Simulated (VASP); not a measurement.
The compound is GeAs (space group I4mm, No. 107), taken as a cell listed in the Materials Project, as set up for an electronic-structure calculation.

Space group I4mm (No. 107). a = 3.733 Å, b = 3.733 Å, c = 6.058 Å, α = 90.00°, β = 90.00°, γ = 90.00°
```csv
atom,site,symmetry,x,y,z
As,2a,4mm,0.0000,0.0000,0.4159
Ge,2a,4mm,0.5000,0.5000,0.4981
```

Bonds are taken as As–Ge below 3 Å. Simplification: prune 0- and 1-connected atoms, fold 2-connected ones into links.

What net does this leave?

The result is a uninodal 5-connected, three-periodic net: As and Ge are 5-connected nodes. It is a single net, without interpenetration.

```json
{"node": "As and Ge", "links": "5", "point symbol": "4⁴·6⁶", "coordination sequence": "5 16 33 58"}
```

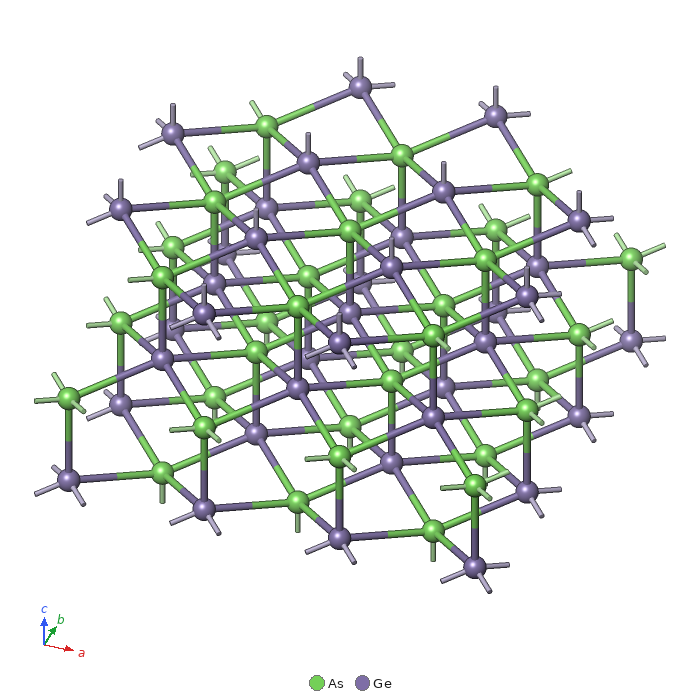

Nodes are coloured by element. Edges to nodes outside the piece are drawn as stubs.

The PBE single point behind this (2 atoms in its input) needed 82 s (wall time) on one MPI rank of Intel Xeon Platinum 8375C (Ice Lake). Launch command: `mpirun -np 1 vasp_std > vasp.out`. The host was shared with other jobs, which can slow a run.
